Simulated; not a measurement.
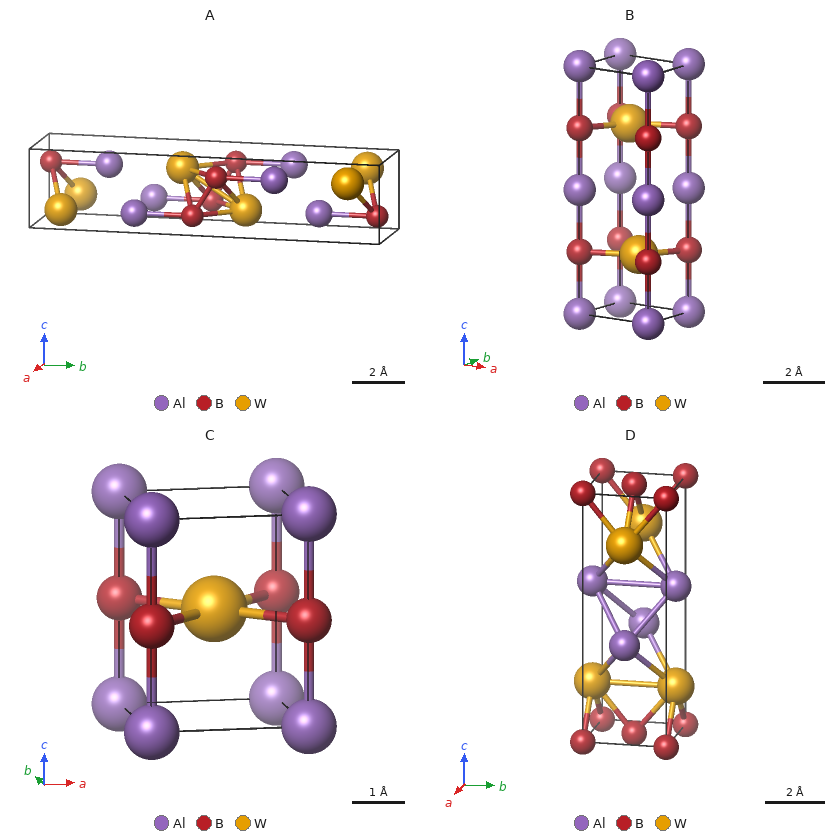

Four structures of AlBW, each relaxed to rest (conventional cells in solid outline, small ones repeated, each panel with its own scale). Method: DFT PBE, scalar-relativistic, plane waves, PAW, without spin polarisation.

What are the structures shown?

Answer. A: 12 atoms a cell on a base-centred orthorhombic lattice, Cmcm; B: 6 atoms a cell on a primitive hexagonal lattice, P6_3/mmc; C: 3 atoms a cell on a primitive tetragonal lattice, P4/mmm; D: PbFCl type, P4/nmm.

Which of these is lowest in energy, and how far above it do the others lie?

Answer. A, then D (+442 meV/atom), C (+476 meV/atom) and B (+985 meV/atom), energies at zero smearing.

Collect the results in a table.

Answer.
| panel | structure | E − E(lowest) (meV/atom) | volume (Å³/atom) | gap (eV) |
| --- | --- | --- | --- | --- |
| A | Cmcm | 0 | 11.7 | metal |
| D | P4/nmm | 442 | 12.7 | metal |
| C | P4/mmm | 476 | 13.2 | metal |
| B | P6_3/mmc | 985 | 15.7 | metal |

Some of these may be structure types tried for this composition rather than known phases, and the most stable form need not be among them. Gaps are taken on the k-mesh or band path of each run.

Wall times: PBE cell relaxation (3 runs, 3 to 6 atoms), 45 to 59 s each; PBE single point (6 atoms), 3.6 min. They ran on one thread of AMD EPYC 7R43 (Zen 3) or Arm Neoverse V1. This isn't a like-for-like benchmark. The hosts were shared, so the times are rough. The program was a development build.
